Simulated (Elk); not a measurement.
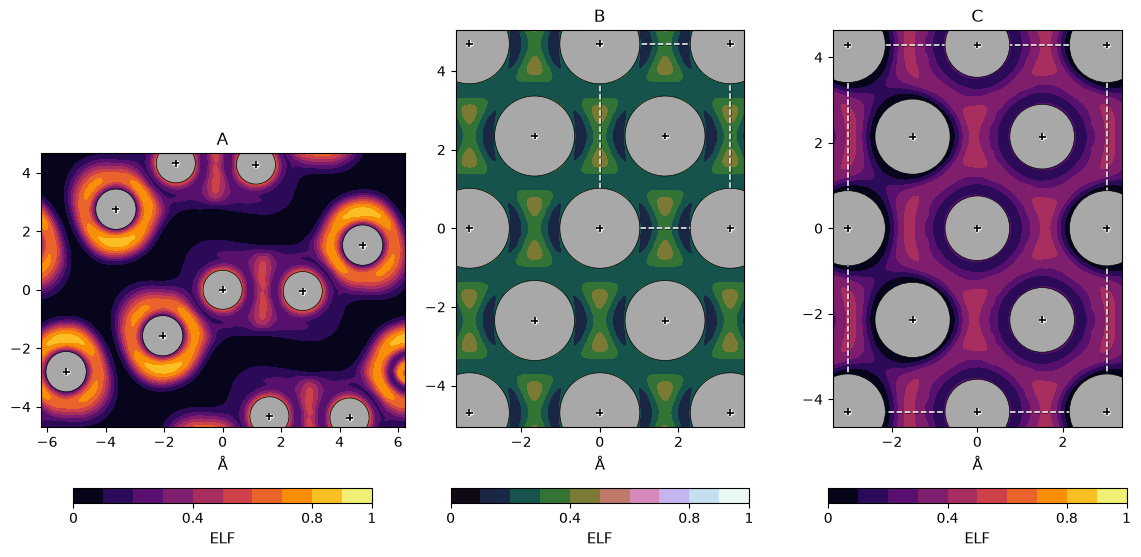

The ELF of 3 systems, each on a plane through atoms (crosses mark nuclei in the plane; grey discs cover the cores).

These are results of DFT, PBE, all-electron APW+lo, Dirac cores, scalar-relativistic bands (Elk 11.2.3 (patched build)), not measurements.

System 1: InSe, the (010) plane of the conventional cell. Space group C2/m.

```cif
data_structure
_symmetry_space_group_name_H-M 'P 1'
_symmetry_Int_Tables_number 1
_cell_length_a 11.7358
_cell_length_b 4.1100
_cell_length_c 4.6100
_cell_angle_alpha 90.000
_cell_angle_beta 110.301
_cell_angle_gamma 90.000
_cell_volume 208.55
loop_
_atom_site_label
_atom_site_type_symbol
_atom_site_fract_x
_atom_site_fract_y
_atom_site_fract_z
_atom_site_occupancy
In1 In 0.38400 0.00000 0.00500 1
In2 In 0.88400 0.50000 0.00500 1
In3 In 0.11600 0.50000 0.99500 1
In4 In 0.61600 0.00000 0.99500 1
Se1 Se 0.16000 0.00000 0.64200 1
Se2 Se 0.66000 0.50000 0.64200 1
Se3 Se 0.34000 0.50000 0.35800 1
Se4 Se 0.84000 0.00000 0.35800 1
```

System 2: Nb, the (011̄) plane of the conventional cell. Space group Im-3m; a structure from a database of computed crystals, not necessarily the ambient phase.

System 3: LiZn, the (110) plane of the conventional cell. Space group Fd-3m; a structure from a database of computed crystals, not necessarily the ambient phase.

**Which map belongs to which system?**

Panel A is system 1, InSe: the plane holds In and Se. In–Se (2.58 Å): the ELF peaks at about 0.75 in the valence shell of Se, 1.0 Å from its nucleus, and drops to about 0.20 between the two atoms. Panel B is system 2, Nb: the plane holds Nb. Nb–Nb (2.87 Å): the ELF is about 0.25 at the midpoint: no shared electron pair shows on this line. Panel C is system 3, LiZn: the plane holds Li and Zn. Li–Li (2.63 Å): the ELF is about 0.20 at the midpoint: no shared electron pair shows on this line.

Cost: 3 timed runs behind this took 21 s to 5 min of wall time each, on one thread of various Intel Xeon processors. Launch command: `OMP_NUM_THREADS=1 elk`. The hosts were shared, so the times are rough.
